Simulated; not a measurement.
The coordinates of a crystal:

```xyz
12
Lattice="2.8450 0.0000 0.0000 -1.4225 2.4638 0.0000 0.0000 0.0000 17.8800" Properties=species:S:1:pos:R:3 pbc="T T T"
Co    1.4225    0.8213   14.9000
Pd    0.0000    0.0000    0.0000
O     0.0000    1.6426   13.9333
O     0.0000    0.0000   15.8667
Co    0.0000    1.6426    2.9800
Pd    1.4225    0.8213    5.9600
O     0.0000    0.0000    2.0133
O     1.4225    0.8213    3.9467
Co    1.4225    2.4638    8.9400
Pd    0.0000    1.6426   11.9200
O     1.4225    0.8213    7.9733
O     0.0000    1.6426    9.9067
```

**What does this file describe?**

Its composition is CoPdO₂. The symmetry is that of R-3m (No. 166), on a rhombohedral (trigonal R) lattice. This arrangement goes by the name delafossite (3R) type. In the cell are 3 Co, 3 Pd, 6 O, which makes 3 formula units. Co bonds to six O in a distorted octahedral arrangement at 1.91 Å. About every Pd there are two O in a linear arrangement at 2.01 Å. O bonds to three Co and one Pd in a distorted tetrahedral arrangement (1.91 Å to Co, 2.01 Å to Pd). Some metal-metal contacts may not be counted. The bonds build a three-dimensional framework.

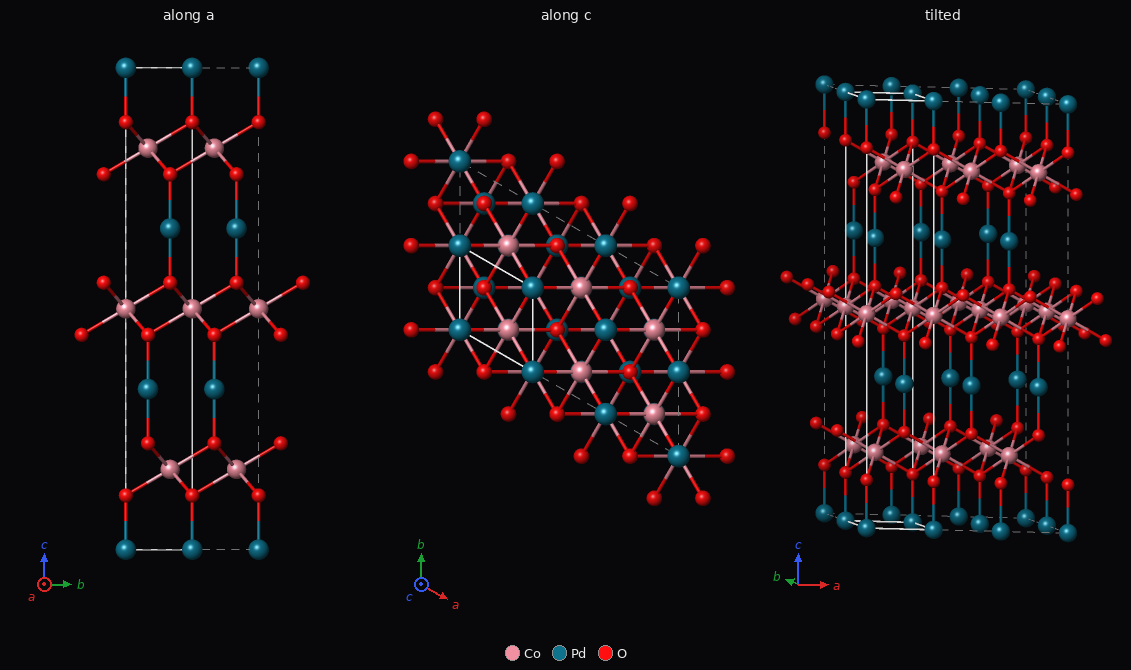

The image is a ball-and-stick drawing of a crystal, viewed along the a axis, along the c axis and slightly off an axis. A block of 3×2×1 cells is shown, with one conventional unit cell in solid outline. Some atoms of the next cells are drawn as well. Colours: cobalt pink, palladium blue, oxygen red.

It derives from a structure as deposited in the Crystallography Open Database. The atoms were relaxed in a fixed cell with the program, DFT, PBE, plane-wave PAW, scalar-relativistic.

The run behind this (4 atoms in its input) needed 2.8 min (wall time) on one thread of Arm Neoverse V1, with a peak memory of 0.79 GiB. Launch command: `dft run input.yaml --threads 1 --pin off --max-ram 3072MiB --backend cpu --events-out ev --progress --plain --runs-dir out`. The host was shared, and the program was a development build.
